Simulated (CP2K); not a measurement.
# LaMg (Pm-3m) in CP2K: a series of runs

The runs below take LaMg through atomic charges, with RPBE, TASK.

All numbers are computed with CP2K 2026.2; they aren't measurements. Logs are shortened: lines on timing, memory, paths and dates and some standing lists are left out, and cuts for length are marked.

## 1. The structure

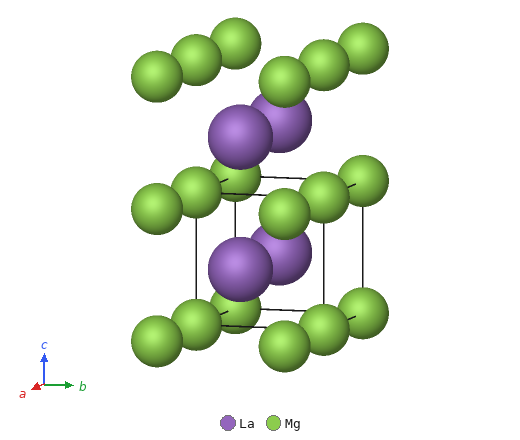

The structure, seen slightly off an axis (lanthanum purple, magnesium green).

## 2. Atomic charges, RPBE

The input, lamg_charges.inp:

```
&GLOBAL
  PROJECT lamg_charges
  RUN_TYPE ENERGY_FORCE
  PRINT_LEVEL LOW
&END GLOBAL
&FORCE_EVAL
  METHOD QS
  STRESS_TENSOR ANALYTICAL
  &DFT
    BASIS_SET_FILE_NAME BASIS_MOLOPT_UCL
    BASIS_SET_FILE_NAME BASIS_MOLOPT_UZH
    POTENTIAL_FILE_NAME GTH_POTENTIALS
    &MGRID
      CUTOFF 1400
      REL_CUTOFF 60
      NGRIDS 4
    &END MGRID
    &QS
      METHOD GPW
      EPS_DEFAULT 1.0E-9
    &END QS
    &KPOINTS
      SCHEME MONKHORST-PACK 7 7 7
      GAMMA_CENTERED T
      SYMMETRY T
      SYMMETRY_BACKEND SPGLIB
    &END KPOINTS
    &SCF
      SCF_GUESS ATOMIC
      EPS_SCF 1.0E-6
      MAX_SCF 100
      ADDED_MOS 15
      CHOLESKY OFF
      EPS_EIGVAL 1.0E-7
      &DIAGONALIZATION ON
        ALGORITHM STANDARD
      &END DIAGONALIZATION
      &MIXING ON
        METHOD BROYDEN_MIXING
        ALPHA 0.4
        BETA 1.5
        NBUFFER 8
      &END MIXING
      &SMEAR ON
        METHOD FERMI_DIRAC
        ELECTRONIC_TEMPERATURE 580.23
      &END SMEAR
    &END SCF
    &XC
      &XC_FUNCTIONAL
        &GGA_X_RPBE
        &END GGA_X_RPBE
        &GGA_C_PBE
        &END GGA_C_PBE
      &END XC_FUNCTIONAL
    &END XC
    &PRINT
      &KPOINTS ON
      &END KPOINTS
      &MULLIKEN ON
      &END MULLIKEN
      &MO ON
        ENERGIES T
        OCCUPATION_NUMBERS T
        &EACH
          QS_SCF 0
        &END EACH
        ADD_LAST NUMERIC
      &END MO
      &LOWDIN ON
      &END LOWDIN
      &HIRSHFELD ON
        SHAPE_FUNCTION GAUSSIAN
      &END HIRSHFELD
      &VORONOI ON
        VORONOI_RADII VDW
      &END VORONOI
    &END PRINT
  &END DFT
  &SUBSYS
    &CELL
      ABC 3.9650000000 3.9650000000 3.9650000000
      ALPHA_BETA_GAMMA 90.0000000000 90.0000000000 90.0000000000
      PERIODIC XYZ
    &END CELL
    &COORD
      La  1.9825000000 1.9825000000 1.9825000000
      Mg  0.0000000000 0.0000000000 0.0000000000
    &END COORD
    &KIND La
      BASIS_SET TZVP-MOLOPT-SR-GTH-q11
      POTENTIAL GTH-PBE-q11
    &END KIND
    &KIND Mg
      BASIS_SET TZVP-MOLOPT-PBE-GTH-q10
      POTENTIAL GTH-PBE-q10
      POTENTIAL_FILE_NAME POTENTIAL_UZH
    &END KIND
    &PRINT
      &ATOMIC_COORDINATES ON
      &END ATOMIC_COORDINATES
      &CELL ON
      &END CELL
      &SYMMETRY ON
      &END SYMMETRY
    &END PRINT
  &END SUBSYS
  &PRINT
    &FORCES ON
    &END FORCES
    &STRESS_TENSOR ON
    &END STRESS_TENSOR
  &END PRINT
&END FORCE_EVAL
```

Potentials or basis: GTH_POTENTIALS La GTH-PBE-q11; POTENTIAL_UZH Mg GTH-PBE-q10; TZVP-MOLOPT-SR-GTH, TZVP-MOLOPT-PBE-GTH basis.

The run is started by

```bash
$ OMP_NUM_THREADS=1 cp2k.psmp -i lamg_charges.inp -o lamg_charges.out
```

lamg_charges.out:

```text

 CP2K| version string:                                       CP2K version 2026.2
 CP2K| Input file name                                          lamg_charges.inp

 GLOBAL| Force Environment number                                              1
 GLOBAL| Basis set file name                                    BASIS_MOLOPT_UCL
 GLOBAL| Potential file name                                      GTH_POTENTIALS
 GLOBAL| MM Potential file name                                     MM_POTENTIAL
 GLOBAL| Coordinate file name                                      __STD_INPUT__
 GLOBAL| Method name                                                        CP2K
 GLOBAL| Project name                                               lamg_charges
 GLOBAL| Run type                                                   ENERGY_FORCE
 GLOBAL| FFT library                                                       FFTW3
[... 6 lines left out ...]
 GLOBAL| Total number of message passing processes                             1
 GLOBAL| Number of threads for this process                                    1
 GLOBAL| CPU model name                          AMD EPYC 9R45 96-Core Processor

 CELL| Volume [angstrom^3]:                                            62.334657
 CELL| Vector a [angstrom]:       3.965     0.000     0.000   |a| =     3.965000
 CELL| Vector b [angstrom]:       0.000     3.965     0.000   |b| =     3.965000
 CELL| Vector c [angstrom]:       0.000     0.000     3.965   |c| =     3.965000
 CELL| Angle (b,c), alpha [degree]:                                    90.000000
 CELL| Angle (a,c), beta  [degree]:                                    90.000000
 CELL| Angle (a,b), gamma [degree]:                                    90.000000
 CELL| Numerically orthorhombic:                                             YES
 CELL| Periodicity                                                           XYZ

 CELL_REF| Volume [angstrom^3]:                                        62.334657
 CELL_REF| Vector a [angstrom     3.965     0.000     0.000   |a| =     3.965000
 CELL_REF| Vector b [angstrom     0.000     3.965     0.000   |b| =     3.965000
 CELL_REF| Vector c [angstrom     0.000     0.000     3.965   |c| =     3.965000
 CELL_REF| Angle (b,c), alpha [degree]:                                90.000000
 CELL_REF| Angle (a,c), beta  [degree]:                                90.000000
 CELL_REF| Angle (a,b), gamma [degree]:                                90.000000
 CELL_REF| Numerically orthorhombic:                                         YES
 CELL_REF| Periodicity                                                       XYZ

[... 9 lines left out ...]

  Total number of            - Atomic kinds:                                   2
                             - Atoms:                                          2
                             - Shell sets:                                     2
                             - Shells:                                        17
                             - Primitive Cartesian functions:                 14
                             - Cartesian basis functions:                     51
                             - Spherical basis functions:                     45
[... 107 lines left out ...]
  Core density on regular grids:               20.9999999867       -0.0000000133
  Total charge density on r-space grids:        0.0000000009
  Total charge density g-space grids:           0.0000000009

  Overlap energy of the core charge distribution:               0.00000000000000
  Self energy of the core charge distribution:               -210.20155473510576
  Core Hamiltonian energy:                                     55.81123321629866
  Hartree energy:                                              72.34308876078211
  Exchange-correlation energy:                                -13.02470735937152
  Electronic entropic energy:                                  -0.00093006886762
  Fermi energy:                                                 0.26418147951220

  Total energy:                                               -95.07287018610792
  Total energy (extrapolated to T->0):                        -95.07240515167410

 MO| EIGENVALUES AND OCCUPATION NUMBERS FOR K POINT 1
 MO|
 MO|  Index      Eigenvalue [a.u.]        Eigenvalue [eV]             Occupation
 MO|      1              -2.514538             -68.424071               2.000000
 MO|      2              -1.292146             -35.161081               2.000000
 MO|      3              -1.292146             -35.161072               2.000000
 MO|      4              -1.292146             -35.161072               2.000000
 MO|      5              -0.983349             -26.758291               2.000000
 MO|      6              -0.361583              -9.839171               2.000000
[... 434 lines left out ...]
 MO|     25               0.691058              18.804655               0.000000
 MO|     26               0.751815              20.457924               0.000000
 MO| Sum:                                                              20.608339
 MO| E(Fermi):            0.264181 a.u.          7.188744 eV

 [... the levels of further k-points ...]

 !-----------------------------------------------------------------------------!
                     Mulliken Population Analysis

 #  Atom  Element  Kind  Atomic population                           Net charge
       1     La       1         11.574710                             -0.574710
       2     Mg       2          9.425290                              0.574710
 # Total charge                             21.000000                  0.000000

 !-----------------------------------------------------------------------------!

 !-----------------------------------------------------------------------------!
                           Hirshfeld Charges

  #Atom  Element  Kind  Ref Charge     Population                    Net charge
      1       La     1      11.000         10.780                         0.220
      2       Mg     2      10.000         10.220                        -0.220

  Total Charge                                                           -0.000
 !-----------------------------------------------------------------------------!

 VORONOI| Collecting electron density from MPI ranks and sending to library...
 VORONOI| Voronoi integration finished.

 LOWDIN POPULATION ANALYSIS

 #  Atom  Element  Kind  Atomic population                           Net charge
       1     La       1         11.899016                             -0.899016
       2     Mg       2          9.100984                              0.899016
 # Total charge                             21.000000                  0.000000

 ENERGY| Total FORCE_EVAL ( QS ) energy [hartree]            -95.072869243468688

 FORCES| Atomic forces [hartree/bohr]
 FORCES|   Atom     x               y               z               |f|
 FORCES|      1  3.31400771E-09  3.30536877E-09  3.30854861E-09   5.73189355E-09
 FORCES|      2  9.96005400E-08  9.96081814E-08  9.96065064E-08   1.72521052E-07
 FORCES| Sum     1.02914548E-07  1.02913550E-07  1.02915055E-07
 FORCES| Total atomic force                                       1.78252942E-07

 STRESS| Analytical stress tensor [bar]
 STRESS|                        x                   y                   z
 STRESS|      x        2.37976665911E+04   1.86803237838E-02   1.85832017877E-02
 STRESS|      y        1.86803237838E-02   2.37978695997E+04   1.87822967727E-02
 STRESS|      z        1.85832017877E-02   1.87822967727E-02   2.37972935766E+04
 STRESS| 1/3 Trace                                             2.37976099225E+04
 STRESS| Determinant                                           1.34772108993E+13

 STRESS| Eigenvectors and eigenvalues of the analytical stress tensor [bar]
 STRESS|                        1                   2                   3
 STRESS| Eigenvalues   2.37972921015E+04   2.37976656410E+04   2.37978720250E+04
 STRESS|      x          -0.047999545122      0.994445658962      0.093668965185
 STRESS|      y          -0.030917862274     -0.095211329395      0.994976828146
 STRESS|      z           0.998368734216      0.044862390993      0.035316234424
```

Run time: 40 s. Hardware: 1 thread of AMD EPYC 9R45 (Zen 5), shared host; peak memory 0.71 GiB.

What came out:

- Free energy: -2587.0643 eV
- Pressure: 2.4 GPa
- Band gap on the k mesh: none (metal or under the smearing width)
- Mulliken charges: La -0.57; Mg +0.57 e
- Hirshfeld charges: La +0.22; Mg -0.22 e
- Voronoi charges: La -0.34; Mg +0.34 e

Caveat: Hirshfeld charges from Gaussian shapes aren't those from atomic densities; Mulliken charges move with the basis; the potentials were made for another functional, which shifts forces and pressure; the basis of atomic orbitals isn't converged, which shifts pressures, moduli and gaps. Spin-orbit coupling is left out, which matters for the levels of La.

## 3. Atomic charges, TASK

lamg_charges.inp: that of step 2 with these lines changed.

```diff
@@ -50,6 +50,6 @@
       &XC_FUNCTIONAL
-        &GGA_X_RPBE
-        &END GGA_X_RPBE
-        &GGA_C_PBE
-        &END GGA_C_PBE
+        &MGGA_X_TASK
+        &END MGGA_X_TASK
+        &LDA_C_PW
+        &END LDA_C_PW
       &END XC_FUNCTIONAL
```

Potentials or basis: GTH_POTENTIALS La GTH-PBE-q11; POTENTIAL_UZH Mg GTH-PBE-q10; TZVP-MOLOPT-SR-GTH, TZVP-MOLOPT-PBE-GTH basis.

The run is started by

```bash
$ OMP_NUM_THREADS=1 cp2k.psmp -i lamg_charges.inp -o lamg_charges.out
```

It took 1.9 min on 1 thread of AMD EPYC 9R45 (Zen 5), shared host; peak memory 0.73 GiB.

It converged, with:

```yaml
Free_energy: -2588.5586 eV
Pressure: 5.6 GPa
Band_gap_on_the_k_mesh: none (metal or under the smearing width)
Mulliken_charges: La -0.34; Mg +0.34 e
Hirshfeld_charges: La +0.22; Mg -0.22 e
Voronoi_charges: La -0.35; Mg +0.35 e
```

Levels at points of the mesh, in eV from the Fermi level:
```
           k point  band 8  band 9  band 10  band 11  band 12  band 13  band 14  band 15
(0.00, 0.00, 0.00)  -18.19   -5.54    -0.55    -0.55     4.19     4.19     4.19     5.47
```

Caveat: Hirshfeld charges from Gaussian shapes aren't those from atomic densities; Mulliken charges move with the basis; the potentials were made for another functional, which shifts forces and pressure; the basis of atomic orbitals isn't converged, which shifts pressures, moduli and gaps.
